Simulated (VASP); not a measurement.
System: zincblende AlAs, space group F-43m, 2 atoms in the primitive cell.

```xyz
2
Lattice="0.0000 2.8304 2.8304 2.8304 0.0000 2.8304 2.8304 2.8304 0.0000" Properties=species:S:1:pos:R:3 pbc="T T T"
As    4.2456    4.2456    4.2456
Al    0.0000    0.0000    0.0000
```

Method: HSE06, VASP PAW PBE potentials, release 64 (As, Al), no spin polarisation, no spin-orbit coupling, 6×6×6 k mesh, 520 eV cutoff, Gaussian smearing of 0.02 eV (VASP 6.6.1).

Predict the main features of the band structure. The path is Γ–X–W–K–Γ–L–U–W–L–K|U–X.

A semiconductor. The gap along this path is 2.10 eV and indirect, from the valence-band top at Γ to the conduction-band bottom at X; the smallest direct gap is 2.95 eV, at Γ. Three bands meet at the valence-band top at Γ: it is triply degenerate (spin aside). The top valence band spans 3.1 eV and the lowest conduction band 3.0 eV. The direct gaps are 3.84 eV at L, 4.93 eV at K and 4.93 eV at U.

The PAW data sets were made with another functional. Spin-orbit coupling is left out, which matters for As. The k mesh is thin for exact exchange.

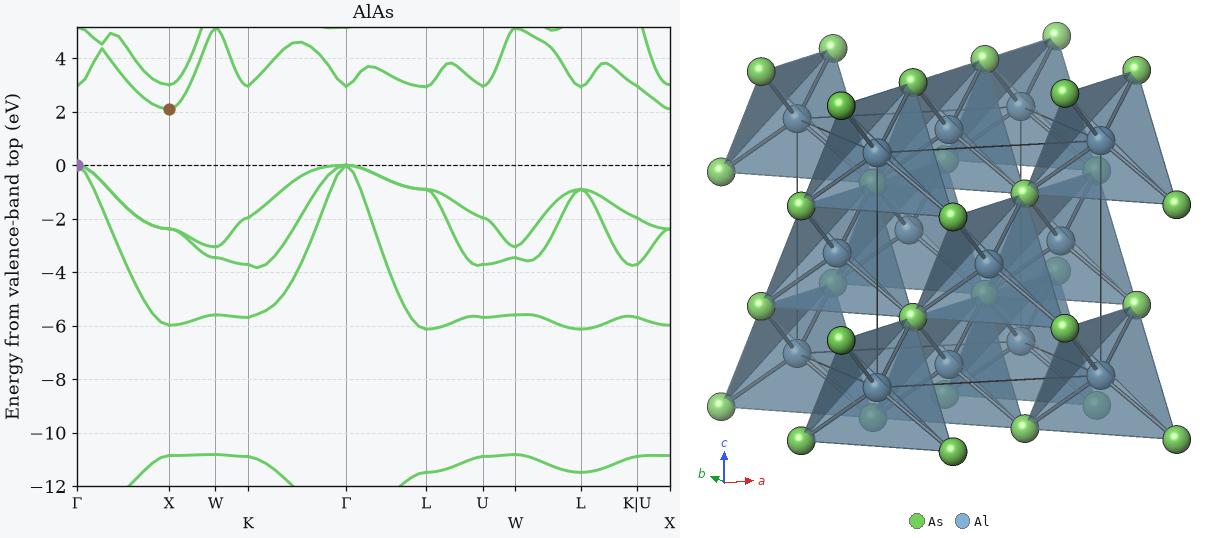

Band structure, beside the structure. Energies are counted from the top of the valence band.

Timing: the HSE06 band structure behind this (2 atoms in its input) took 12 min of wall time on 4 MPI ranks of Intel Xeon Platinum 8488C (Sapphire Rapids). Command: `mpirun -np 4 vasp_std > vasp.out`. The host was shared with other jobs.
